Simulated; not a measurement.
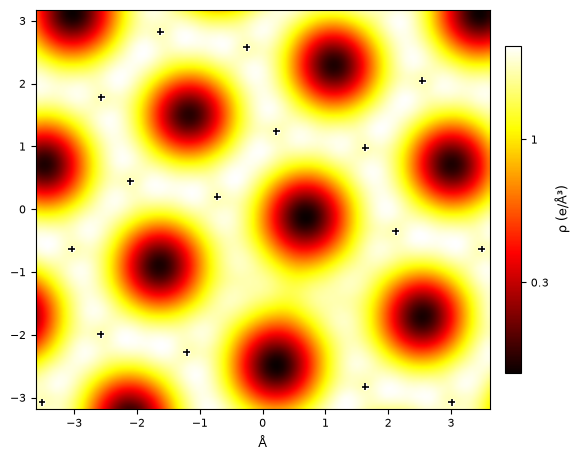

The valence electron density on a plane through atoms (crosses mark nuclei in the plane).

Theory: DFT PBE, scalar-relativistic, plane waves, PAW.

Candidates:
A. AlInAsP (interface cell), a = 4.21 Å, b = 4.21 Å, c = 24.80 Å, α = 120.66°, β = 59.34°, γ = 120.00°. 
B. GeSe$_{2}$, a = 6.04 Å, b = 6.04 Å, c = 9.70 Å, α = 90.00°, β = 90.00°, γ = 90.00°. Space group I-42d; a cell that goes back to a database of computed crystals (as listed there, or changed since), not necessarily the ambient phase.
C. C (cell with a defect), a = 6.53 Å, b = 6.53 Å, c = 9.37 Å, α = 69.61°, β = 69.61°, γ = 60.00°. 

Which candidate gave the map?

Answer. Candidate C: C on the (001) plane of the calculation cell, which holds C. C–C (1.40 Å): ρ at the midpoint is about 2.1 e/Å³. C–C (1.44 Å): the density is about 2 e/Å³ at the midpoint.

Time and hardware: 3 timed runs behind this (inputs of 6 to 29 atoms) needed 38 s to 19 min of wall time each, on 1 to 4 threads of Arm Neoverse V1 or Intel Xeon at 2.5 GHz (Skylake/Cascade Lake). The hosts were shared, so the times are rough. The program was a development build.
